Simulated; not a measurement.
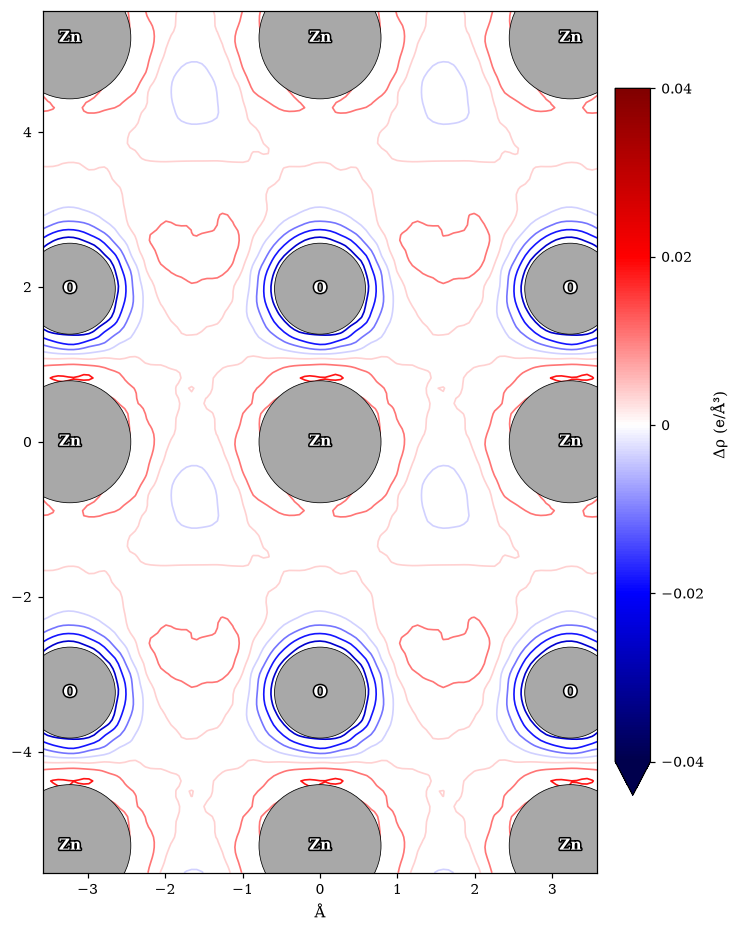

ZnO. Difference of the valence pseudo-densities of two functionals at the same geometry, on the (010) plane of the calculation cell: PBEsol less r2SCAN.

Both computed with an electronic-structure code (plane waves, PAW), on the same k-point mesh. Grey discs cover the atomic cores.

```cif
data_structure
_symmetry_space_group_name_H-M 'P 1'
_symmetry_Int_Tables_number 1
_cell_length_a 3.2301
_cell_length_b 3.2301
_cell_length_c 5.2141
_cell_angle_alpha 90.000
_cell_angle_beta 90.000
_cell_angle_gamma 120.000
_cell_volume 47.11
loop_
_atom_site_label
_atom_site_type_symbol
_atom_site_fract_x
_atom_site_fract_y
_atom_site_fract_z
_atom_site_occupancy
Zn1 Zn 0.33333 0.66667 0.50003 1
Zn2 Zn 0.66667 0.33333 0.00003 1
O1 O 0.66667 0.33333 0.37898 1
O2 O 0.33333 0.66667 0.87898 1
```

Question: What does the difference map show?

Answer: Against r2SCAN, PBEsol gives more density around Zn (+0.013 e/Å³ on average at 1.0 Å from the nucleus), less density around O (−0.018 e/Å³ on average at 0.7 Å from the nucleus) and a change of +0.012 e/Å³ at the midpoint of Zn–O.

Cost: of two timed runs behind this (inputs of 4 atoms), the shorter took 4.4 s of wall time and the longer 14 s, on 2 threads of Intel Xeon 6975P-C (Granite Rapids). Of these: PBEsol cell relaxation, 14 s. The hosts were shared, and the program was a development build.
